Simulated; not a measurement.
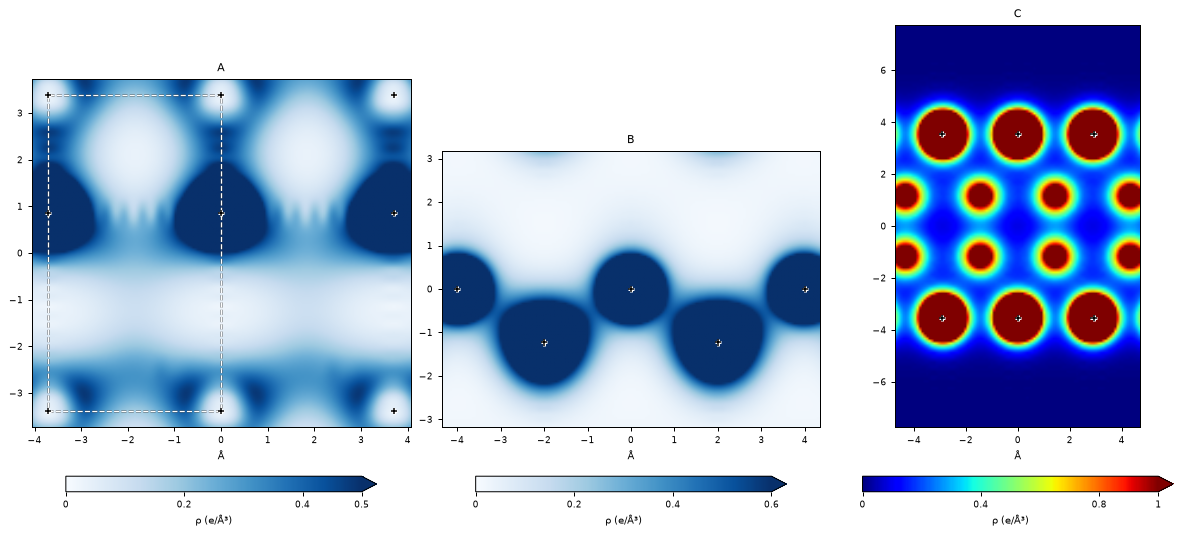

The valence charge density (pseudo) of 3 systems, each on a plane through atoms (crosses mark nuclei in the plane).

Computed with DFT r2SCAN, scalar-relativistic, plane waves, PAW.

System 1: ZnSe, the (100) plane of the conventional cell. Space group Imm2; changed on purpose from its base cell (all Zn atoms moved +0.188 Å, as atom 1 along Cartesian [0 0 1]); not relaxed (largest force 1.0 eV/Å).

```yaml
crystal:
  lattice:
    - [2.83380, 2.83380, 0.00000]
    - [2.83380, -2.83380, 0.00000]
    - [0.00000, 0.00000, -5.66760]
  atoms:
    - { symbol: Zn, position: [0.00000, 0.00000, 0.96692] }
    - { symbol: Zn, position: [0.50000, 0.50000, 0.46692] }
    - { symbol: Se, position: [0.00000, 0.50000, 0.75000] }
    - { symbol: Se, position: [0.50000, 0.00000, 0.25000] }
```

System 2: SiGe, the (100) plane of the conventional cell. Space group P6₃mc; a structure from a database of computed crystals, not necessarily the ambient phase; changed on purpose from its base cell (strain -0.050 along x and y, +0.050 along z, atoms carried along); not relaxed (largest force 0.9 eV/Å); computed pressure about 7 GPa in this cell.

```
Si Ge
1.0
     3.70923    0.00000    0.00000
    -1.85461    3.21229    0.00000
     0.00000    0.00000    6.77332
Si Ge
2 2
Direct
  0.66667 0.33333 0.87461
  0.33333 0.66667 0.37461
  0.66667 0.33333 0.50039
  0.33333 0.66667 0.00039
```

System 3: Au (slab), the (100) plane of the calculation cell, a cut from vacuum to vacuum. 

```cif
data_structure
_symmetry_space_group_name_H-M 'P 1'
_symmetry_Int_Tables_number 1
_cell_length_a 2.9162
_cell_length_b 2.9162
_cell_length_c 24.1432
_cell_angle_alpha 90.000
_cell_angle_beta 90.000
_cell_angle_gamma 120.000
_cell_volume 177.81
loop_
_atom_site_label
_atom_site_type_symbol
_atom_site_fract_x
_atom_site_fract_y
_atom_site_fract_z
_atom_site_occupancy
Au1 Au 0.66667 0.33333 0.35207 1
Au2 Au 0.33333 0.66667 0.45069 1
Au3 Au 0.00000 0.00000 0.54773 1
Au4 Au 0.66667 0.33333 0.64657 1
```

### Match each panel to its system.

Panel A is system 2, SiGe: the plane holds Si and Ge. Si–Ge (2.53 Å): ρ is about 0.44 e/Å³ halfway. Panel B is system 1, ZnSe: the plane holds Zn and Se. Zn–Se (2.35 Å): ρ is about 0.55 e/Å³ halfway. Panel C is system 3, Au: the plane holds Au.

Wall time of the runs: r2SCAN single point (2 runs, 2 to 4 atoms), 9.7 to 11 s each on one thread; r2SCAN relaxation (4 atoms), 28 s on 2 threads. They ran on Intel Xeon 6975P-C (Granite Rapids). Launch command of the longest: `dft run input.yaml --threads 2 --pin off --max-ram 5120MiB --backend cpu --events-out ev --progress --plain --runs-dir out`. This isn't a like-for-like benchmark. The hosts were shared with other jobs. The program was a development build.
